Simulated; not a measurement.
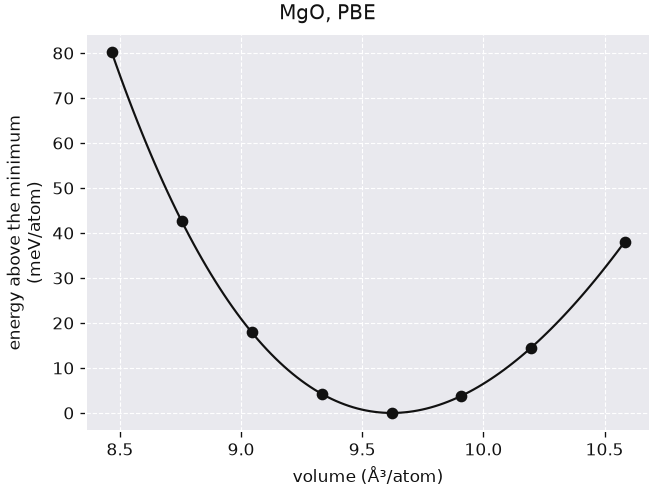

The figure shows the energy above the minimum against volume for MgO, space group Fm-3m (No. 225).

The given structure:
```
CELL_PARAMETERS angstrom
0.00000 2.12685 2.12685
2.12685 0.00000 2.12685
2.12685 2.12685 0.00000
ATOMIC_POSITIONS crystal
Mg 0.00000 0.00000 0.00000
O 0.50000 0.50000 0.50000
```

Calculation: third-order Birch-Murnaghan fit to density functional energies at scaled volumes of the given relaxed cell, shape and atoms relaxed at each volume (as far as symmetry leaves them free); energies count from the fitted minimum; plane waves with PAW datasets, Γ-centred k mesh. Level: PBE, no spin polarisation.

- wave cutoff: 420 eV
- k mesh: 10×10×10
- occupations: Gaussian
- smearing width: 0.02 eV

From this curve and the settings, what does the calculation give for the pressure and gap on the k mesh at the same points?

The pressure falls from 24.81 GPa at volume 8.466 Å³/atom to −11.68 GPa at 10.583 Å³/atom, and changes sign near 9.62 Å³/atom. The gap on the k mesh stays open and runs from 5.757 eV at volume 8.466 Å³/atom to 3.625 eV at 10.583 Å³/atom.

```tsv
volume (Å³/atom)	pressure (GPa)	gap on the k mesh (eV)
8.466	24.81	5.757
8.755	17.08	5.398
9.044	10.49	5.064
9.332	4.84	4.752
9.621	0.01	4.461
9.909	-4.14	4.192
10.198	-7.70	3.939
10.583	-11.68	3.625
```

Wall time of the runs with 2 atoms in the input, where recorded: PBE single point (7 runs), 0.45 to 0.54 s each on one thread of AMD EPYC 9R45 (Zen 5); PBE cell relaxation, 2 s on 4 threads of Intel Xeon Platinum 8488C (Sapphire Rapids). This isn't a like-for-like benchmark. The hosts were shared, so the times are rough. The program was a development build.
